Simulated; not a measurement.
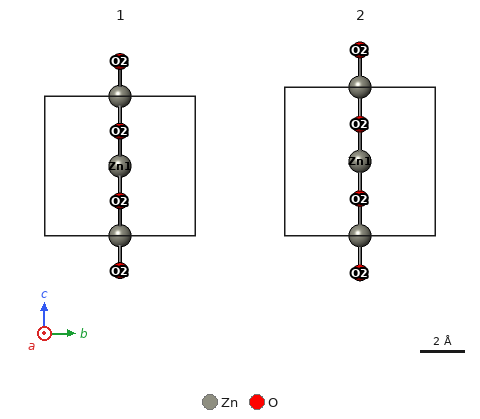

Two geometries of a wire of composition ZnO, drawn at one scale. One is the start of a relaxation, the other its converged end. The picture is a ball-and-stick view of the 2 repeat of the cell, with the vacuum cut short, seen along the a axis.

All numbers below come from an electronic-structure code, DFT PBE, scalar-relativistic, plane waves, PAW. (plane-wave cutoff 420 eV; k-point mesh 1 × 1 × 20; occupations gaussian; smearing width 0.05 eV; collinear spin; cell relaxed at fixed a, b, alpha, beta, gamma; force threshold 0.01 eV/Å; at most 45 steps)

**Which geometry has the lower energy?**

Structure 2 is the relaxed one. Case: zigzag chain of atoms. After 6 accepted moves (8 points after the start) the energy has fallen by 0.456 eV per cell of the calculation. Largest force component: 1.8 eV/Å at the start, under 0.0001 eV/Å at the end. The SCF was repeated twice at an unchanged geometry on a basis and grid sized afresh for the cell, which shifted the energy by 7.5 meV per cell of the calculation at most. The largest moves relative to the layer's centre, 0.34 Å, are those of Zn1 and O2. Largest moves by element: Zn 0.34 Å, O 0.34 Å. Along the periodic axis the drawn cell goes c 6.480 → 6.908 Å (+6.6 %). Among the contacts that change: Zn1–O2 1.811 → 1.732 Å. Among the angles between lasting bonds that change: O2–Zn1–O2 126.9° → 171.4°, Zn1–O2–Zn1 126.9° → 171.4°. The program noted that the starting moments weren't kept.

Timing: the PBE cell relaxation behind this (2 atoms in its input) took 52 s on 2 threads of Intel Xeon 6975P-C (Granite Rapids), with a peak memory of 0.67 GiB. Launch command: `dft run input.yaml --threads 2 --pin off --max-ram 5120MiB --backend cpu --events-out ev --progress --plain --runs-dir out`. The host was shared with other jobs. The program was a development build.
